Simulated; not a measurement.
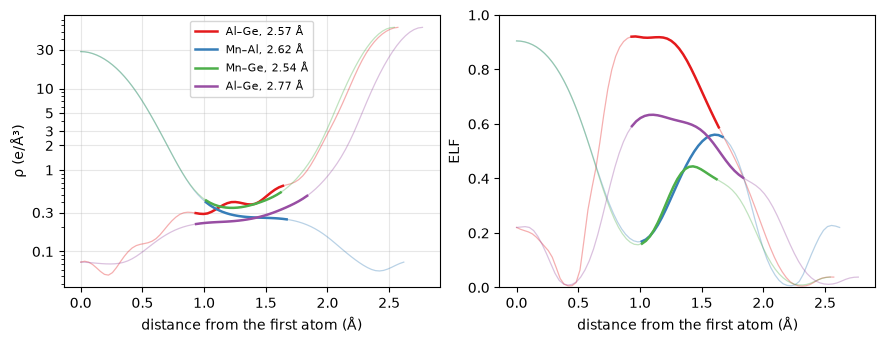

*MnAlGe. Valence charge density (pseudo) and ELF along straight lines between neighbouring atoms. Thin, pale parts lie inside the atomic spheres.*

Space group P4/nmm; computed pressure about −6 GPa in this cell; spin-polarised.

All numbers below come from DFT PBEsol, scalar-relativistic, plane waves, PAW.

In a PAW calculation such maps are meaningful between the atoms, not at the nuclei.

The calculation's input:

```
crystal:
  lattice:
    - [3.914, 0.0, 0.0]
    - [0.0, 3.914, 0.0]
    - [0.0, 0.0, 5.933]
  atoms:
    - { symbol: Mn, position: [0.0, 0.0, 0.0], spin: 1.92 }
    - { symbol: Mn, position: [0.5, 0.5, 0.0], spin: 1.92 }
    - { symbol: Al, position: [0.5, 0.0, 0.727] }
    - { symbol: Al, position: [0.0, 0.5, 0.273] }
    - { symbol: Ge, position: [0.5, 0.0, 0.28] }
    - { symbol: Ge, position: [0.0, 0.5, 0.72] }
basis:
  ecutwfc: 420
kpoints:
  mp_grid: { grid: [10, 10, 6] }
hamiltonian:
  xc: pbesol
scf:
  occupations: { method: gaussian, width: 0.1 }
output:
  forces: true
  stress: true
  eigenvalues: true
  populations: true
  write_density: true
  write_potential: true
  elf: true
  volumetric_format: npy
magnetization:
  spin_polarized: true
relax:
  adjacent_minimum: "off"
  f_tol: 0.01
  max_steps: 40
```

Launched as:

```sh
dft run input.yaml --threads 1 --pin off --max-ram 2560MiB --backend cpu --events-out ev --progress --plain --runs-dir out
```

Below, planes, directions and counts refer to the conventional cell (a = 3.91 Å, b = 3.91 Å, c = 5.93 Å, α = 90.00°, β = 90.00°, γ = 90.00°).

The fields are those of the run's last geometry, not of the input's.

### What can be read from the curves?

Al–Ge (2.57 Å): the density is about 0.4 e/Å³ at the midpoint, with its minimum of 0.29 e/Å³ about 1.0 Å from Al; the ELF is about 0.90 at the midpoint.
Mn–Al (2.62 Å): the density is about 0.27 e/Å³ at the midpoint; the ELF is about 0.40 at the midpoint.
Mn–Ge (2.54 Å): ρ is about 0.35 e/Å³ halfway; the ELF is about 0.35 at the midpoint.
Al–Ge (2.77 Å): ρ is about 0.25 e/Å³ halfway; the ELF peaks at about 0.65 between the atoms.

The PBEsol relaxation behind this (6 atoms in its input) needed 5.8 min of wall time on one thread of Arm Neoverse N1, with a peak memory of 0.7 GiB. The host was shared, so the time is rough. The program was a development build.
